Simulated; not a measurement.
Si$_{48}$O (cell charge +1, with a compensating background) (cell with a defect), 49 atoms, a = 9.99 Å, b = 9.99 Å, c = 9.99 Å, α = 83.76°, β = 83.76°, γ = 83.76°.

Spin-polarised.

Theory: DFT PBE, scalar-relativistic, plane waves, PAW.

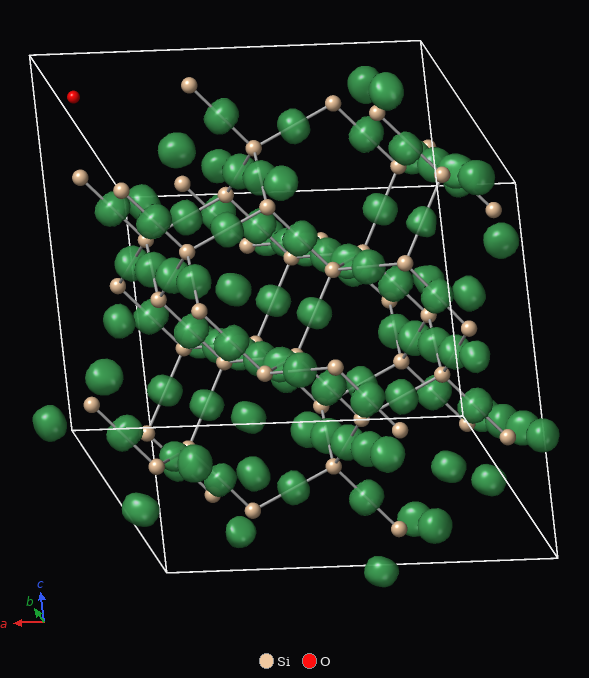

Si$_{48}$O (cell charge +1, with a compensating background) (cell with a defect). Isosurface of the ELF at 0.9 (green), seen at an oblique angle. Only the valence region is drawn (cores and ρ < 0.01 e/Å³ removed). Sticks mark near contacts.

In a PAW calculation such maps are meaningful between the atoms, not at the nuclei.

Identify the bonds, lone pairs and shells in this picture.

The ELF exceeds this value in 96 regions between bonded Si–Si atoms, counted in one cell of 49 atoms. Any copies at cell faces, edges or corners count once.

Values along some short contacts:
Si–Si (2.35 Å): the ELF peaks at about 0.95 between the atoms. Si–O (2.40 Å): the ELF is about 0.30 at the midpoint (no shared electron pair shows on this line).

How are the moments arranged in this solution?

With much of the spin spread outside that site; site moments O: +0.3 μB in one cell of 49 atoms.

Timing: the PBE relaxation behind this (49 atoms in its input) took 2.1 min (wall time) on 4 threads of Arm Neoverse V2, with a peak memory of 3.6 GiB. Launch command: `dft run input.yaml --threads 4 --pin off --max-ram 8192MiB --backend cpu --events-out ev --progress --plain --runs-dir out`. The host was shared, so the time is rough. The program was a development build.
